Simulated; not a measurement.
System: FeAgO2.

Input

```
crystal:
  lattice:
    - [1.51955, 0.8773126015, 6.1966666667]
    - [-1.51955, 0.8773126015, 6.1966666667]
    - [0.0, -1.7546252031, 6.1966666667]
  atoms:
    - { symbol: Ag, position: [0.0, 0.0, 0.0] }
    - { symbol: Fe, position: [0.5, 0.5, 0.5], spin: 3.0, spin_axis: [2.121, 2.121, 0.0] }
    - { symbol: O, position: [0.8888, 0.8888, 0.8888] }
    - { symbol: O, position: [0.1112, 0.1112, 0.1112] }
hamiltonian:
  xc: pbe
  pseudopotentials: { kind: paw_fr }
magnetization:
  noncollinear: true
  spin_orbit: true
kpoints:
  mp_grid: { grid: [7, 7, 7] }
  band_path:
    path:
      - [[0.0, 0.0, 0.0], [0.5, 0.0, 0.0], [0.5, 0.1800295817, -0.1800295817]]
      - [[0.8199704183, 0.5, 0.1800295817], [0.5, 0.5, 0.5], [0.0, 0.0, 0.0], [0.3400147908, 0.0, -0.3400147908]]
      - [[0.6599852092, 0.3400147908, 0.0], [0.5, 0.5, 0.0], [0.6599852092, 0.6599852092, 0.1800295817], [0.5, 0.5, 0.5]]
      - [[0.5, 0.0, 0.0], [0.8199704183, 0.3400147908, 0.3400147908]]
    npoints: 14
scf:
  occupations: { method: fermi_dirac, width: 0.05 }
  n_extra_bands: 10
output:
  forces: true
  stress: true
  eigenvalues: true
  fatbands: true
  write_density: true
  write_potential: true
  elf: true
  volumetric_format: npy
```

Command:

```sh
dft run input.yaml --threads 2 --pin off --max-ram 5632MiB --backend cpu --events-out ev --progress --plain --runs-dir out
```

Space group R-3m; computed pressure about 3 GPa in this cell.

All numbers below come from Kohn-Sham DFT of a periodic cell, PBE, spin-orbit coupling, built-in PAW.

### What will maps of the valence pseudo-density and electron localisation function show?

Fe–O (2.04 Å): ρ is about 0.57 e/Å³ halfway; the ELF peaks at about 0.85 in the valence shell of O, 0.6 Å from its nucleus, and is about 0.15 at the midpoint; no shared electron pair shows on this line.
Ag–O (2.07 Å): ρ is about 0.67 e/Å³ halfway; the ELF peaks at about 0.80 in the valence shell of O, 0.6 Å from its nucleus, and drops to about 0.15 between the two atoms (no shared electron pair shows on this line).

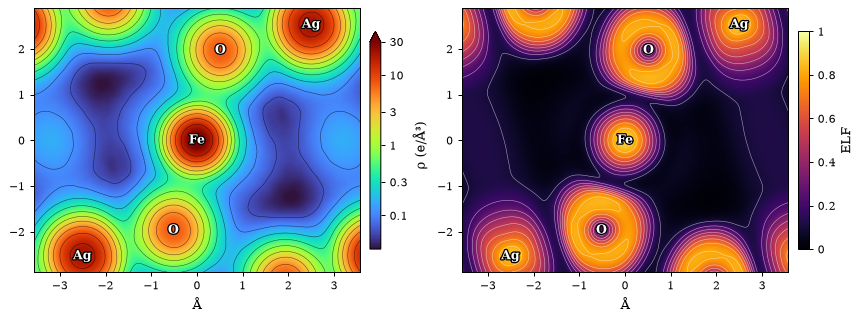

Computed valence pseudo-density and electron localisation function on the (11̄0) plane of the calculation cell, in this order. 

Core electrons are frozen (PAW), and the valence fields are smoothed inside the atomic spheres.

Time and hardware: the PBE band structure with spin-orbit coupling behind this (4 atoms in its input) took 4.7 min of wall time on 2 threads of AMD EPYC 9R45 (Zen 5), with a peak memory of 2.8 GiB. The host was shared, so the time is rough. The program was a development build.
